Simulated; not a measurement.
Consider Ru.

The calculation's input:

```
crystal:
  lattice:
    - [2.6793030983, 0.0, 0.0]
    - [-1.3396515492, 2.3203445475, 0.0]
    - [0.0, 0.0, 4.2371773493]
  atoms:
    - { symbol: Ru, position: [0.3333333333, 0.6666666667, 0.25] }
    - { symbol: Ru, position: [0.6666666667, 0.3333333333, 0.75] }
basis:
  ecutwfc: 420
kpoints:
  mp_grid: { grid: [18, 18, 10] }
hamiltonian:
  xc: pbe
scf:
  occupations: { method: gaussian, width: 0.1 }
output:
  forces: true
  stress: true
  eigenvalues: true
  write_density: true
  write_potential: true
  elf: true
  volumetric_format: npy
relax:
  adjacent_minimum: "off"
  f_tol: 0.008
  max_steps: 50
  cell: { stress_tol: 0.08, p_target: 15.0 }
```

Command:

```sh
dft run input.yaml --threads 1 --pin off --max-ram 2560MiB --backend cpu --events-out ev --progress --plain --runs-dir out
```

Below, planes, directions and counts refer to the conventional cell (a = 2.68 Å, b = 2.68 Å, c = 4.24 Å, α = 90.00°, β = 90.00°, γ = 120.00°).

The fields are those of the relaxed geometry.

Space group P6₃/mmc; a structure from a database of computed crystals, not necessarily the ambient phase; computed pressure about 15 GPa in this cell; computed without spin polarisation.

Computed with DFT PBE, scalar-relativistic, plane waves, PAW.

### Predict the valence pseudo-density and electron localisation function between the atoms.

Ru–Ru (2.62 Å): ρ is about 0.45 e/Å³ halfway; the ELF is about 0.35 at the midpoint.

### Does the calculation give a band gap?

It has no gap at the Fermi level at this level of theory.

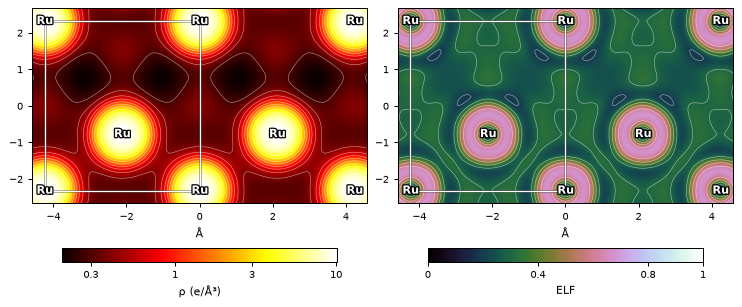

Computed valence pseudo-density and electron localisation function on the (110) plane of the conventional cell, in this order. 

In a PAW calculation such maps are meaningful between the atoms, not at the nuclei.

Time and hardware: the run behind this (2 atoms in its input) took 20 s of wall time on one thread of Intel Xeon Platinum 8488C (Sapphire Rapids), with a peak memory of 0.42 GiB. The host was shared, so the time is rough. The program was a development build.
